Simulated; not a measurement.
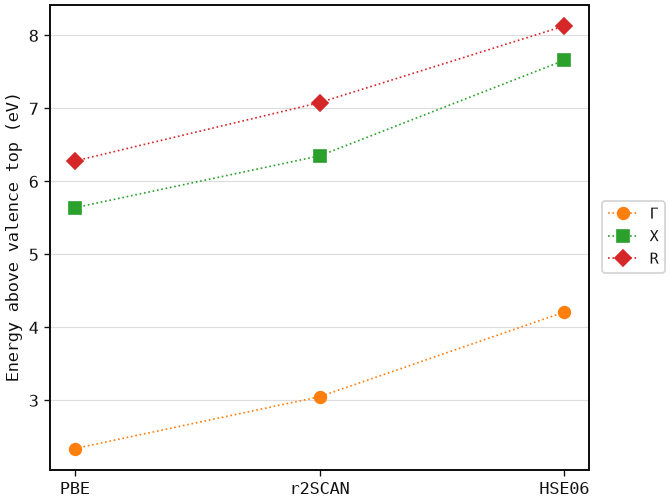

Lowest conduction level at each named k point, counted from the valence-band top at M, by several methods on one cell of Mg3ZnO4, space group Pm-3m (No. 221), 8 atoms in the cell, relaxed with r2SCAN; cubic a = 4.223 Å. All runs are without spin-orbit coupling and carry no moments. The cell is at 6 GPa in PBE.

```
method  program  Γ (eV)  X (eV)  R (eV)
   PBE  unnamed    2.34    5.64    6.28
r2SCAN  unnamed    3.05    6.35    7.08
 HSE06  unnamed    4.21    7.66    8.13
```

### What does PBE0 give? It was run as: PBE0, built-in PAW set, 4×4×4 k mesh, 420 eV cutoff, fixed occupations.

PBE0 keeps the long-range exact exchange that HSE06 screens off, so it lies above HSE06, here by 0.72 eV at Γ. PBE0 gives 4.93 eV at Γ, 8.42 eV at X and 8.87 eV at R, which is +2.59 eV from PBE at Γ.

### Does PBE0 shift these levels rigidly from PBE?

The shifts are +2.59 eV at Γ, +2.78 eV at X and +2.59 eV at R, and at points that aren't plotted +2.95 eV (M): over the named points that both runs hold, a spread of 0.36 eV on a mean of 2.73 eV, so one shift describes them only roughly.

### How do the methods rank at Γ?

From low to high: PBE 2.34, r2SCAN 3.05, HSE06 4.21, PBE0 4.93 eV.

Settings. PBE: built-in PAW set, 6×6×6 k mesh, 420 eV cutoff, Fermi-Dirac smearing of 0.02 eV. r2SCAN: built-in PAW set, 6×6×6 k mesh, 500 eV cutoff, fixed occupations. HSE06: built-in PAW set, 4×4×4 k mesh, 420 eV cutoff, fixed occupations.

The cell comes from a database of computed structures, and whether it is the stable form of this composition wasn't checked. r2SCAN, HSE06 and PBE0: the PAW data sets were made with another functional. LDA, GGA and most meta-GGA functionals understate gaps.

Wall-clock times with 8 atoms in the input: PBE band structure, 6 s; r2SCAN single point, 8.9 s; PBE0 single point, 1.9 min; HSE06 single point, 2.4 min. They ran on 4 threads of Intel Xeon at 2.5 GHz (Skylake/Cascade Lake). Launch command: `dft run input.yaml --threads 4 --pin off --max-ram 6451MiB --backend cpu --events-out ev --progress --plain --runs-dir out`. Each time covers all that its run computed. The hosts were shared, and the program was a development build.
